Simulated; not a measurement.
# BiSe: the cost of one run

Computed with an electronic-structure code (DFT PBE, scalar-relativistic, plane waves, PAW, unless a step's input says otherwise).

### Step 1. The system as given

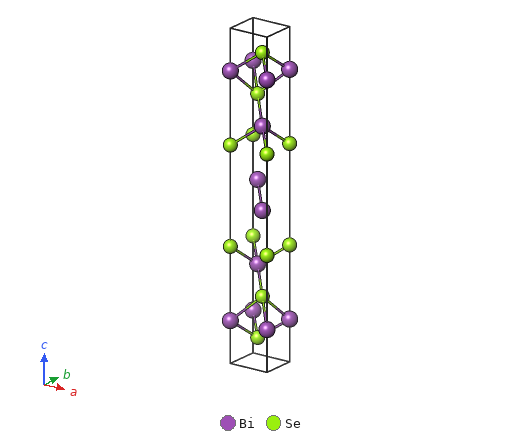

Start, viewed slightly off an axis; bismuth purple, selenium green. Atoms on the faces are drawn again on the opposite ones.

Coordinates:

```
Bi Se
1.0
     4.22755    0.00000    0.00000
    -2.11378    3.66117    0.00000
     0.00000    0.00000   24.14733
Bi Se
6 6
Direct
  0.66667 0.33333 0.46359
  0.33333 0.66667 0.53641
  0.66667 0.33333 0.71494
  0.33333 0.66667 0.28506
  0.00000 0.00000 0.87241
  0.00000 0.00000 0.12759
  0.00000 0.00000 0.65121
  0.00000 0.00000 0.34879
  0.66667 0.33333 0.20733
  0.33333 0.66667 0.79267
  0.66667 0.33333 0.93466
  0.33333 0.66667 0.06534
```

The structure comes from the Materials Project (structure only).

(A quick probe on a coarse mesh, which set the mesh and smearing, is not shown.)

### Step 3. Relaxing cell and atoms

Input file input.yaml:

```yaml
crystal:
  lattice:
    - [4.2275529436, 0.0, 0.0]
    - [-2.1137764718, 3.661168245, 0.0]
    - [0.0, 0.0, 24.14733097]
  atoms:
    - { symbol: Bi, position: [0.66666667, 0.33333333, 0.4635894] }
    - { symbol: Bi, position: [0.33333333, 0.66666667, 0.5364106] }
    - { symbol: Bi, position: [0.66666667, 0.33333333, 0.71494167] }
    - { symbol: Bi, position: [0.33333333, 0.66666667, 0.28505833] }
    - { symbol: Bi, position: [0.0, 0.0, 0.87241365] }
    - { symbol: Bi, position: [0.0, 0.0, 0.12758635] }
    - { symbol: Se, position: [0.0, 0.0, 0.65121354] }
    - { symbol: Se, position: [0.0, 0.0, 0.34878646] }
    - { symbol: Se, position: [0.66666667, 0.33333333, 0.20733152] }
    - { symbol: Se, position: [0.33333333, 0.66666667, 0.79266848] }
    - { symbol: Se, position: [0.66666667, 0.33333333, 0.93465673] }
    - { symbol: Se, position: [0.33333333, 0.66666667, 0.06534327] }
basis:
  ecutwfc: 420
kpoints:
  mp_grid: { grid: [12, 12, 2] }
hamiltonian:
  xc: pbe
scf:
  occupations: { method: gaussian, width: 0.1 }
output:
  forces: true
  stress: true
  eigenvalues: true
  write_density: true
  write_potential: true
  elf: true
  volumetric_format: npy
relax:
  adjacent_minimum: "off"
  f_tol: 0.005
  max_steps: 80
  cell: { stress_tol: 0.05 }
```

On the command line:

```bash
> dft run input.yaml --threads 4 --pin off --max-ram 10240MiB --backend cpu --events-out ev --progress --plain --runs-dir out
```

Q: Estimate wall time and peak memory on 4 threads of Arm Neoverse V1, shared host.

About 5.1 min, with a peak of 1.8 GiB.
